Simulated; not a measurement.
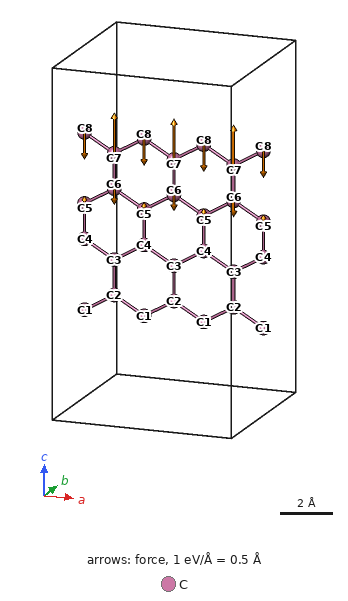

Starting geometry of a slab of composition C (cut from the P6/mmm phase) with the computed forces as orange arrows. The picture is a ball-and-stick view of the 3 repeat of the cell, with the vacuum cut short, seen slightly off an axis.

Case: clean slab, lower half held. The slab is the (1 0 0) face of C. 4 atoms are held fixed.

Computed with DFT PBEsol, scalar-relativistic, plane waves, PAW.

The input:
```yaml
crystal:
  lattice:
    - [2.458814022, 0.0, 0.0]
    - [0.0, 8.5228814198, 0.0]
    - [0.0, 0.0, 24.0979846874]
  atoms:
    - { symbol: C, position: [0.0, 0.0, 0.3527265915] }
    - { symbol: C, position: [0.5, 0.0, 0.3821812732] }
    - { symbol: C, position: [0.5, 0.0, 0.4410906366] }
    - { symbol: C, position: [0.0, 0.0, 0.4705453183] }
    - { symbol: C, position: [0.0, 0.0, 0.5294546817] }
    - { symbol: C, position: [0.5, 0.0, 0.5589093634] }
    - { symbol: C, position: [0.5, 0.0, 0.6178187268] }
    - { symbol: C, position: [0.0, 0.0, 0.6472734085] }
basis:
  ecutwfc: 420
kpoints:
  mp_grid: { grid: [12, 4, 1] }
hamiltonian:
  xc: pbesol
scf:
  occupations: { method: gaussian, width: 0.1 }
output:
  forces: true
  eigenvalues: true
  write_density: true
  write_potential: true
  elf: true
  volumetric_format: npy
relax:
  adjacent_minimum: "off"
  f_tol: 0.03
  max_steps: 70
  constraints: [{ sites: [0, 1, 2, 3] }]
efield:
  axis: 3
  dipole_correction: true
  ramp_width: 0.04
```

Launched with:
```bash
dft run input.yaml --threads 1 --pin off --max-ram 2560MiB --backend cpu --events-out ev --progress --plain --runs-dir out
```

**What follows when this structure is relaxed?**

It isn't relaxed: the largest force vector, on C7, is 3.29 eV/Å. The atoms end up moving mostly along the starting forces (cosine between the two patterns 0.95). Over 3 accepted moves (4 points after the start) the energy falls by 0.131 eV per cell of the calculation. The largest force component left free by the constraints goes from 3.3 to 0.0014 eV/Å. The line search rejected the trial step at point 3 of the run, counted from 0. The atom that moves furthest is C7 (0.051 Å). The cell stays as it was. Among the contacts that change: C6–C7 1.420 → 1.472 Å, C7–C8 1.420 → 1.376 Å, C4–C5 1.420 → 1.433 Å, C5–C6 1.420 → 1.412 Å. Bond angles that change, for instance: C8–C7–C8 120.0° → 126.6°, C6–C7–C8 120.0° → 116.7°.

Cost: a run of the PBEsol relaxation behind this (8 atoms in its input) took 1.7 min of wall time on one thread of Intel Xeon Platinum 8488C (Sapphire Rapids), with a peak memory of 0.68 GiB. The host was shared, and the program was a development build.
